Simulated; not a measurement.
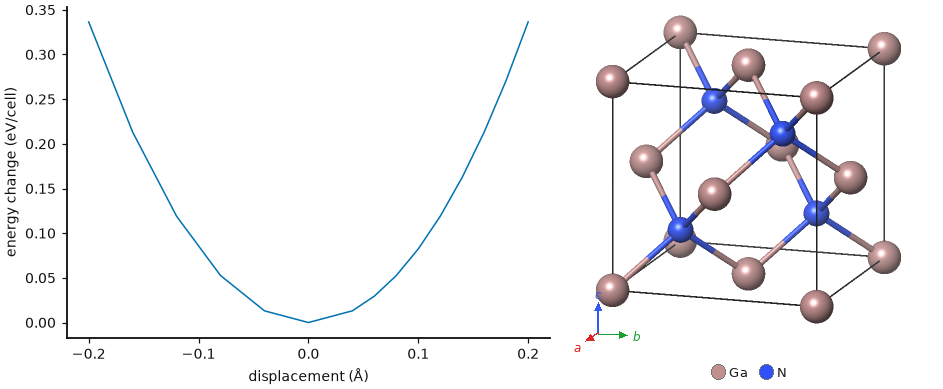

The figure shows the energy change against displacement for GaN, space group F-43m (No. 216). The cell is drawn beside the plot.

Structure:
```xyz
8
Lattice="4.5485 0.0000 0.0000 0.0000 -4.5485 0.0000 0.0000 0.0000 -4.5485" Properties=species:S:1:pos:R:3 pbc="T T T"
Ga    0.0000    0.0000    0.0000
Ga    2.2742   -2.2742    0.0000
Ga    2.2742    0.0000   -2.2742
Ga    0.0000   -2.2742   -2.2742
N     3.4114   -3.4114   -3.4114
N     1.1371   -1.1371   -3.4114
N     1.1371   -3.4114   -1.1371
N     3.4114   -1.1371   -1.1371
```

Method: one atom of a crystal moved along a line, all else fixed, by plane-wave density functional theory with PAW datasets, free energies less that of the undisturbed cell, pressure positive in compression; scalar-relativistic. Level: PBE, no spin polarisation.

- wave cutoff: 420 eV
- k mesh: 6×6×6
- occupations: Gaussian
- smearing width: 0.05 eV
- k shift: (0, 0, 0) (mesh steps)
- start: relaxed
- moved atom: 5
- direction: (−0.7071, 0.7071, 0) (Cartesian unit vector)

The points at displacement −0.16, −0.08, 0.04, 0.12 and 0.2 follow from computed ones by symmetry.

From this curve and the settings, what does the calculation give for the force along the direction (sum over moved atoms), pressure and gap on the k mesh at the same points?

The force along the direction (sum over moved atoms) falls from 3.46 eV/Å at displacement −0.20 Å to −3.46 eV/Å at 0.20 Å, and changes sign near 0.00 Å. The pressure goes from 1.174 GPa at displacement −0.20 Å to 1.174 GPa at 0.20 Å, not monotonically, with a low of 0.005 GPa at 0.00 Å. The gap on the k mesh stays open and runs from 1.421 eV at displacement −0.20 Å to 1.421 eV at 0.20 Å, with its largest value, 1.541 eV, at 0.00 Å.

```csv
displacement (Å),force along the direction (sum over moved atoms) (eV/Å),pressure (GPa),gap on the k mesh (eV)
-0.20,3.46,1.174,1.421
-0.16,2.71,0.747,1.448
-0.12,2.00,0.420,1.474
-0.08,1.32,0.189,1.498
-0.04,0.66,0.051,1.520
0.00,0.00,0.005,1.541
0.04,-0.66,0.051,1.520
0.06,-0.99,0.108,1.509
0.08,-1.32,0.189,1.498
0.10,-1.66,0.292,1.486
0.12,-2.00,0.420,1.474
0.14,-2.35,0.571,1.461
0.16,-2.71,0.747,1.448
0.18,-3.08,0.948,1.435
0.20,-3.46,1.174,1.421
```

Cost: 8 of the runs behind this (PBE single point; inputs of 8 atoms) needed 4.3 to 11 s of wall time each (median 11 s), on one thread of Intel Xeon 6975P-C (Granite Rapids). Launch command: `dft run input.yaml --threads 1 --pin off --max-ram 2560MiB --backend cpu --events-out ev --progress --plain --runs-dir out`. The hosts were shared with other jobs. The program was a development build.
